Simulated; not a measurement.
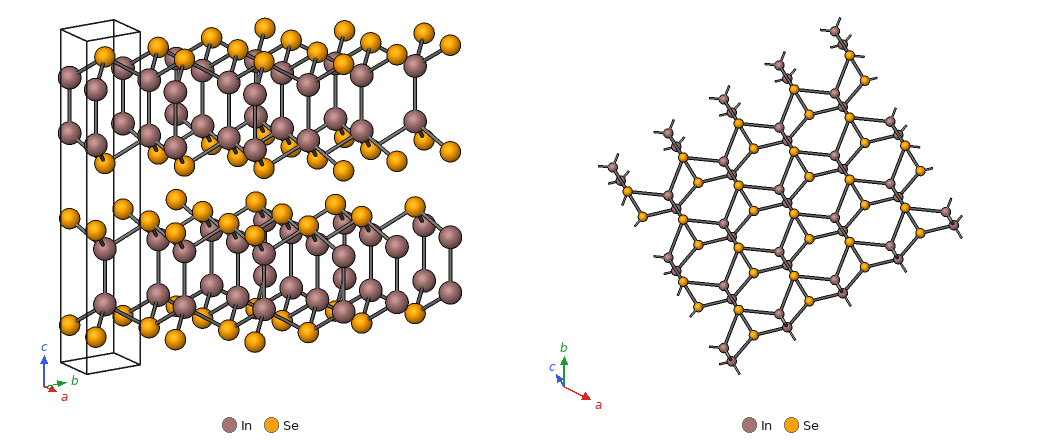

Left: the structure. Right: its underlying net. Nodes are coloured by element. One layer is drawn. Edges to nodes outside the piece are drawn as stubs.

The compound is InSe (space group P6_3/mmc, No. 194), taken as coordinates from a relaxation with DFT, PBE-D3(BJ), plane waves, PAW.

Bonds are taken as In–In below 3.1 Å and In–Se below 3 Å. The graph is simplified in the usual way: terminal and isolated atoms are pruned, two-connected atoms become edges.

The result is a binodal (3,4)-connected, two-periodic (layers) net: Se is a 3-connected node; In is a 4-connected node, in the ratio 1:1. The layers lie parallel to (001).

```json
{"node": "Se", "links": "3", "point symbol": "6³", "coordination sequence": "3 9 16 21 27 33 39 45 51 57"}
{"node": "In", "links": "4", "point symbol": "6⁶", "coordination sequence": "4 9 15 21 27 33 39 45 51 57"}
```

Time and hardware: the PBE-D3(BJ) relaxation behind this (8 atoms in its input) took 32 s on 2 threads of AMD EPYC 7R13 (Zen 3), with a peak memory of 0.8 GiB. The host was shared with other jobs. The program was a development build.
